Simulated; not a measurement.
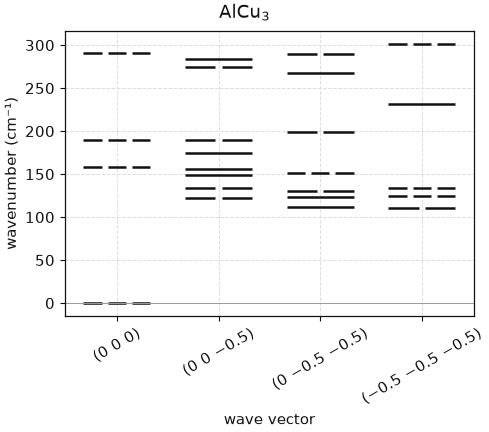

The figure shows the phonon frequencies at several wave vectors (in fractions of the reciprocal vectors of the given cell) for AlCu₃, space group Pm-3m (No. 221). Imaginary frequencies are drawn as negative.

Structure:
```xyz
4
Lattice="3.6565 0.0000 0.0000 0.0000 3.6565 0.0000 0.0000 0.0000 3.6565" Properties=species:S:1:pos:R:3 pbc="T T T"
Al    0.0000    0.0000    0.0000
Cu    1.8282    1.8282    0.0000
Cu    1.8282    0.0000    1.8282
Cu    0.0000    1.8282    1.8282
```

Computed with an electronic-structure code: harmonic phonon frequencies at the irreducible points of a q mesh with atoms at rest in the given cell, q in fractions of the reciprocal cell vectors, no long-range term at q = 0, imaginary frequencies are negative, the first points where there are many; plane waves with PAW datasets. Level: PBEsol, no spin polarisation.

wave cutoff 420 eV; k mesh 12×12×12; occupations Fermi–Dirac; smearing width 0.15 eV; volume relative to the relaxed cell 1.02; phonon method linear response; q mesh 2×2×2.

Is the structure dynamically stable by these modes?

No frequency is imaginary, so the structure is stable to these displacements at the wave vectors computed.

What is the highest frequency?

The highest mode among the wave vectors computed lies at 301.8 cm⁻¹, at (−0.5 −0.5 −0.5).

Keep in mind: levels loosely converged; metal sensitive to the k mesh.

The PBEsol phonon run behind this took 13 min (wall time) on 2 threads of Arm Neoverse V1, with a peak memory of 1.8 GiB. The command was `dft run input.yaml --threads 2 --pin off --max-ram 6144MiB --backend cpu --events-out ev --progress --plain --runs-dir out`. The host was shared with other jobs. The program was a development build.
